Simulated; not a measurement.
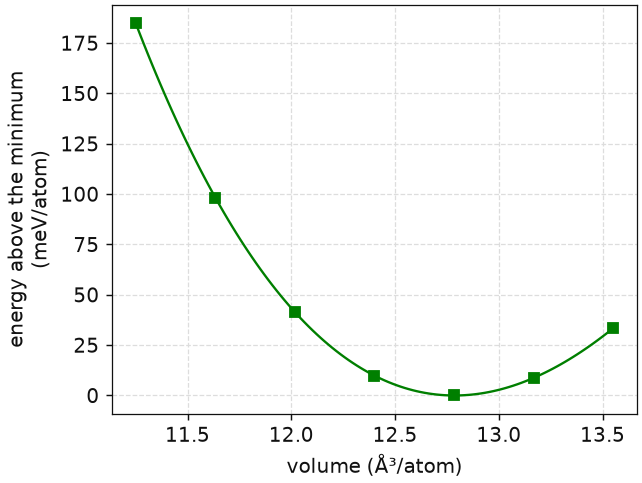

The picture above shows the energy above the minimum against volume for Ta₃N₅, space group Cmcm (No. 63).

Structure:
```
CELL_PARAMETERS angstrom
1.93620 -5.13050 0.00000
1.93620 5.13050 0.00000
0.00000 0.00000 10.29616
ATOMIC_POSITIONS crystal
Ta 0.80328 0.19672 0.25000
Ta 0.19672 0.80328 0.75000
Ta 0.86664 0.13336 0.55996
Ta 0.13336 0.86664 0.05996
Ta 0.13336 0.86664 0.44004
Ta 0.86664 0.13336 0.94004
N 0.23696 0.76304 0.25000
N 0.76304 0.23696 0.75000
N 0.95303 0.04697 0.11876
N 0.04697 0.95303 0.61876
N 0.04697 0.95303 0.88124
N 0.95303 0.04697 0.38124
N 0.69210 0.30790 0.07406
N 0.30790 0.69210 0.57406
N 0.30790 0.69210 0.92594
N 0.69210 0.30790 0.42594
```

Calculation: third-order Birch-Murnaghan fit to density functional energies at scaled volumes of the given relaxed cell, shape and atoms relaxed at each volume (as far as symmetry leaves them free); energies count from the fitted minimum; plane waves with PAW datasets, Γ-centred k mesh. Level: r2SCAN, no spin polarisation.

wave cutoff 500 eV; k mesh 8×8×4; occupations Gaussian; smearing width 0.02 eV.

From this curve and the settings, what does the calculation give for the pressure and gap on the k mesh at the same points?

The pressure falls from 42.92 GPa at volume 11.251 Å³/atom to −13.22 GPa at 13.552 Å³/atom, and changes sign near 12.79 Å³/atom. The gap on the k mesh stays open and runs from 1.527 eV at volume 11.251 Å³/atom to 1.628 eV at 13.552 Å³/atom.

```
volume (Å³/atom)  pressure (GPa)  gap on the k mesh (eV)
          11.251           42.92                   1.527
          11.634           29.66                   1.562
          12.018           18.23                   1.584
          12.401            8.41                   1.599
          12.785            0.00                   1.609
          13.168           -7.17                   1.618
          13.552          -13.22                   1.628
```

Wall-clock times with 16 atoms in the input, where recorded: r2SCAN fixed-volume relaxation (6 runs), 3.7 to 5.1 min each; r2SCAN cell relaxation, 5.5 min. They ran on 4 threads of Intel Xeon at 2.7 GHz. Launch command: `dft run input.yaml --threads 4 --pin off --max-ram 10240MiB --backend cpu --events-out ev --progress --plain --runs-dir out`. Each time covers all that its run computed. The hosts were shared, and the program was a development build.
